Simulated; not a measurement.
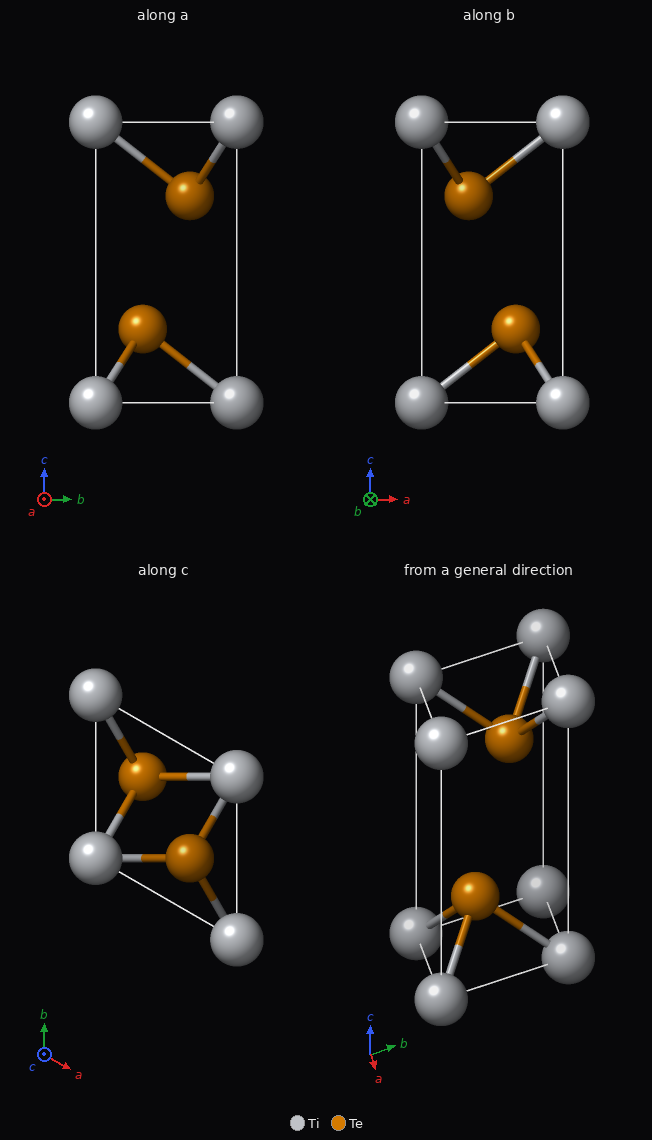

An orthographic ball-and-stick view of the structure, along the a axis, along the b axis, along the c axis and from a general direction. The conventional unit cell is drawn as a box.

Sticks join Te–Ti up to 3.58 Å (cut-off distances).

**What is the formula unit?**

TiTe2. The cell holds 1 Ti, 2 Te, counting shared atoms by their share.

**Which prototype does it follow?**

Cadmium iodide (CdI₂, 1T) type.

**What are the neighbours of Te?**

Three Ti in a trigonal pyramidal arrangement.

**What extended units do the bonds make?**

The contacts within bonding distance build TiTe2 layers parallel to (001).

It derives from a structure as deposited in the Crystallography Open Database. The cell was then strained or its atoms displaced on purpose. The program was used for an electronic-structure calculation on it.

Timing: the PBE single point behind this (3 atoms in its input) took 18 s on one thread of Arm Neoverse V2, with a peak memory of 0.5 GiB. The host was shared, and the program was a development build.
